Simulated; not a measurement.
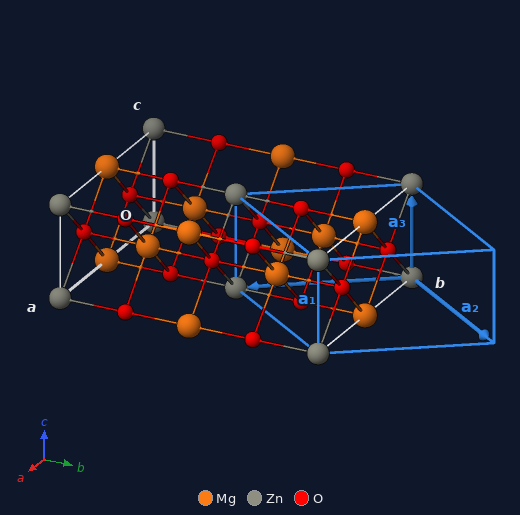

For Mg3ZnO4, the end point of a relaxation with DFT PBE, scalar-relativistic, plane waves, PAW: the conventional cell (thin) and a primitive cell (coloured, vectors a₁, a₂, a₃, drawn from the corner at b). All values are computed from the atomic coordinates in the standard setting (tolerance 0.002 Å).

a = 6.039 Å, b = 8.545 Å, c = 3.025 Å, α = 90.00°, β = 90.00°, γ = 90.00°.

**What is the centring, and how are the primitive vectors built?**

C, C-centred orthorhombic, with lattice points at (0, 0, 0), (1/2, 1/2, 0). a₁ = 1/2 a − 1/2 b; a₂ = 1/2 a + 1/2 b; a₃ = c.

**Give the primitive cell's size and content.**

Edges 5.232, 5.232, 3.025 Å; angles 90.00°, 90.00°, 109.50°; volume 78.06 Å³, 1/2 of the conventional cell; 8 of its 16 atoms.

Run time: the PBE cell relaxation behind this (8 atoms in its input) took 14 s on 4 threads of Arm Neoverse V1, with a peak memory of 0.51 GiB. The host was shared, so the time is rough. The program was a development build.
